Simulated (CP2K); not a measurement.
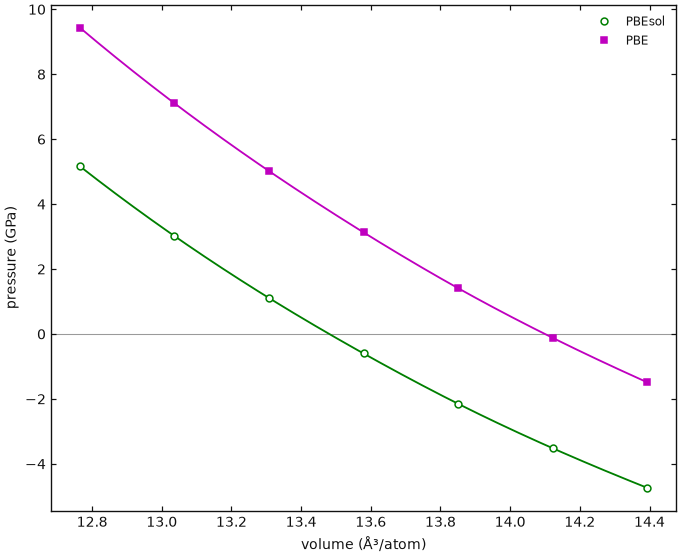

Computed with CP2K 2026.2: DFT in Gaussian orbitals with a plane-wave density, no spin polarisation; energies at scaled volumes of the given cell, shape and fractions fixed, counted from the fit's minimum, third-order Birch-Murnaghan fit. All runs: no spin polarisation.

k mesh 8×8×8; occupations Fermi–Dirac; smearing width 0.05 eV; potentials GTH PBE with UZH TZVP basis; density cutoff 10200 eV.

Pressure against volume, with one curve for each functional, for CaF₂ (space group Fm-3m).

The fitted equilibrium volumes, smallest first, are PBEsol 13.449, PBE 14.085 Å³/atom. The fitted bulk moduli, smallest first, are PBE 72.0, PBEsol 87.4 GPa. For PBEsol, the pressure falls from 5.17 GPa at volume 12.76 Å³/atom to −4.74 GPa at 14.39 Å³/atom, and changes sign near 13.48 Å³/atom. For PBE, the pressure falls from 9.44 GPa at volume 12.76 Å³/atom to −1.49 GPa at 14.39 Å³/atom, and changes sign near 14.10 Å³/atom.

Wall time of the runs with 3 atoms in the input: PBE equation of state, 3.2 min on one thread of Arm Neoverse V2; PBEsol equation of state, 4.1 min on one thread of AMD EPYC 7R43 (Zen 3). Each time covers all that its run computed. The hosts were shared with other jobs, which can slow a run.
